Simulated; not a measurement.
**CaSi2: 6 runs along one coordinate**

System: CaSi2 (3 atoms in the cell).
Method: Kohn-Sham DFT of a periodic cell, PBE, built-in PAW, no spin polarisation.

The 6 runs differ only in the geometry, by an even scaling of the cell at fixed fractional positions. The structure derives from an entry of the Crystallography Open Database.

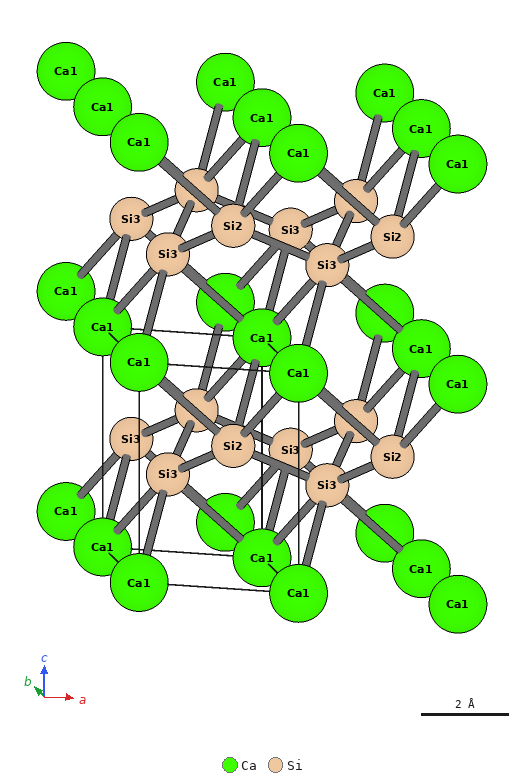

Figure 1. The structure of run 4 (ball-and-stick view of the cell of the calculation, repeated 2 × 2 × 2, seen slightly off an axis; atoms are numbered from 1 in the order of the input).

**Input of run 4**
```yaml
crystal:
  lattice:
    - [3.85, 0.0, 0.0]
    - [-1.925, 3.3341978046, 0.0]
    - [0.0, 0.0, 5.2]
  atoms:
    - { symbol: Ca, position: [0.0, 0.0, 0.0] }
    - { symbol: Si, position: [0.6666666667, 0.3333333333, 0.6] }
    - { symbol: Si, position: [0.3333333333, 0.6666666667, 0.4] }
hamiltonian:
  xc: pbe
  pseudopotentials: { kind: paw }
kpoints:
  mp_grid: { grid: [8, 8, 5] }
scf:
  occupations: { method: fermi_dirac, width: 0.05 }
output:
  forces: true
  stress: true
  eigenvalues: true
```

Command:
```bash
dft run input.yaml --threads 2 --pin off --max-ram 5120MiB --backend cpu --events-out ev --progress --plain --runs-dir out
```

Lattice vectors (Å) and fractional positions of run 4:
```
   3.850000    0.000000    0.000000
  -1.925000    3.334198    0.000000
   0.000000    0.000000    5.200000
Ca  0.000000  0.000000  0.000000
Si  0.666667  0.333333  0.600000
Si  0.333333  0.666667  0.400000
```

Run 3 differs from it as follows:
```diff
-    - [3.85, 0.0, 0.0]
-    - [-1.925, 3.3341978046, 0.0]
-    - [0.0, 0.0, 5.2]
+    - [3.8241602953, 0.0, 0.0]
+    - [-1.9120801476, 3.3118199639, 0.0]
+    - [0.0, 0.0, 5.1650996196]
```

**Results, with one run withheld**

```csv
run,volume per atom (Å³),"free energy per atom, from the lowest run given (meV)",pressure (GPa)
1,20.915,6.13,2.90
2,21.360,0.20,1.38
3,21.805,?,?
4,22.250,0.00,−1.22
5,23.140,12.87,−3.33
6,23.585,23.39,−4.23
```

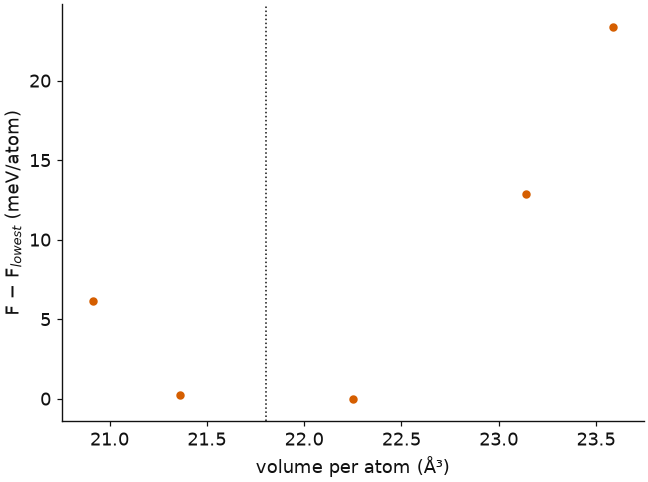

Figure 2. Free energy per atom of the runs given; the dotted line marks run 3.

Estimate the energy of run 3 from the others.

A cubic polynomial in V^(−2/3) (the Birch–Murnaghan form), fitted to the 5 runs given, misses them by under 0.01 meV per atom. With x = V^(−2/3) − 0.12656 Å⁻², it reads F = −0.2858 − 1838.1 x + 5.9238e+05 x² + 5.3057e+05 x³ (meV per atom). At run 3 it gives −1.71 meV per atom, and the run itself gives −1.71. The slope of the fit gives a pressure −dF/dV of 0.01 GPa there, and the run prints 0.01 GPa. The fit has its minimum at 21.809 Å³ per atom, where V d²F/dV² gives 63.8 GPa. Cell shape and fractional positions are held, so this is the stiffness under even scaling; the relaxed bulk modulus wasn't computed.

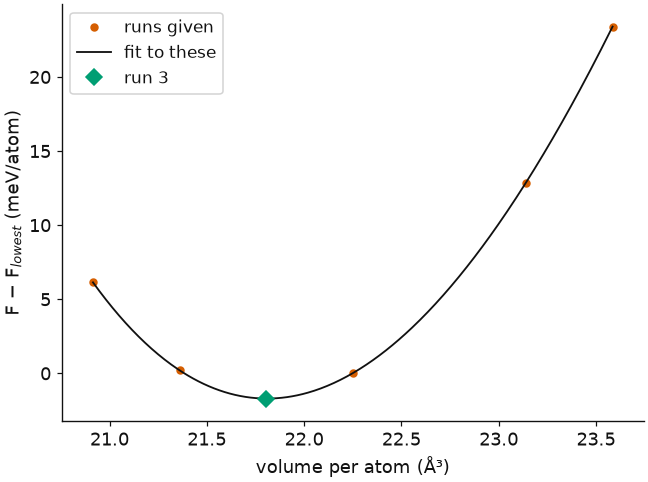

Figure 3. The fit and the withheld run.

**Output, shortened to warnings, some set-up lines, iterations and results (run 3)**
```
Basis set: ecut = 420 eV, 1265 PW (Γ), exchange–correlation on 54×54×72 points (8 copies of the dense FFT grid, shifted against one another)
Symmetry: 12 space group operations
k-points: 40 of 320
Initial density: superposition of atomic densities (neutral atoms: chi_scale 0, normalization atom), corrected by the library's trained network
[...]
SCF iter   1: F=—  HF=-3089.488742 eV  |F-HF|=—  |Δ(HF+E_count)|=         —  Δρ=4.04e-3  dr2=9.72e-3  ethr=1.77e-3  ⟨swp⟩=7.5  Hψ=3869  notcnv=0
SCF iter   2: F=—  HF=-3089.488102 eV  |F-HF|=—  |Δ(HF+E_count)|=   6.40e-4  Δρ=1.78e-3  dr2=1.73e-3  ethr=5.40e-5  ⟨swp⟩=1.8  Hψ=913  notcnv=0
SCF iter   3: F=—  HF=-3089.488330 eV  |F-HF|=—  |Δ(HF+E_count)|=   2.27e-4  Δρ=5.67e-4  dr2=4.68e-4  ethr=9.60e-6  ⟨swp⟩=2.0  Hψ=645  notcnv=0
SCF iter   4: F=—  HF=-3089.488231 eV  |F-HF|=—  |Δ(HF+E_count)|=   9.87e-5  Δρ=8.78e-5  dr2=1.18e-5  ethr=2.60e-6  ⟨swp⟩=2.0  Hψ=669  notcnv=0
SCF iter   5: F=—  HF=-3089.488211 eV  |F-HF|=—  |Δ(HF+E_count)|=   2.04e-5  Δρ=2.20e-5  dr2=2.14e-7  ethr=6.58e-8  ⟨swp⟩=2.0  Hψ=698  notcnv=0
SCF iter   6: F=-3089.488211 eV  HF=-3089.488211 eV  |F-HF|=1.01e-8  |Δ(HF+E_count)|=   2.71e-7  Δρ=5.63e-6  dr2=1.89e-8  ethr=5.56e-10  ⟨swp⟩=5.3  Hψ=2574  notcnv=0
SCF 1 converged in 6 iterations: F = -3089.488211 eV  dr2 = 1.89e-8
SCF converged after 6 iterations
Free energy (F): -3089.488211 eV
Harris-Foulkes:  -3089.488211 eV  (|F-HF|=1.01e-8)
Internal energy: -3089.484457 eV  (E = F + TS)
E sigma→0 (E₀):  -3089.486334 eV
Entropy (-TS):   -0.003754 eV (-1.251 meV/atom)
Fermi energy:    8.052806 eV
--- Per-component energies (eV) ---
  E_band       = -122.957788
  E_kinetic    = 358.295399
  E_local      = -813.392977  (includes V_loc(G=0)·N_el)
  E_nonlocal   = 115.415912
  E_hartree    = 275.519651
  E_xc         = -247.966274
  E_vxc        = -265.155707  (∫ρ·V_xc dr)
  E_paw        = -1883.567886  (= ΣΔE_a)
  E_vpaw       = -69.158451  (= ΣTr[D̂ρ^β])
  E_aug_tail   = 0.000007  (compensation charges beyond the density's cutoff)
  E_ewald      = -893.788290
  E_smearing   = -0.003754  (= −TS)
  E_closure    = -0.000000  (closes the sum)
  Σ components = -3089.488211   (vs F -3089.488211, Δ=0.00e0)
--- Forces (eV/Å), atoms counted from 1 ---
  atom   1  Ca    -0.00000000     0.00000000     0.00000000
  atom   2  Si     0.00000000    -0.00000000    -0.83812280
  atom   3  Si    -0.00000000     0.00000000     0.83812280
  max |Σ_I F_I| component: 2.22e-16 eV/Å
--- Stress (GPa, compression-positive) ---
        1.583918       0.000000      -0.000000
       -0.000000       1.583918       0.000000
       -0.000000       0.000000      -3.125765
  P = ⅓ Tr σ = 0.0140 GPa (0.140 kbar)
```
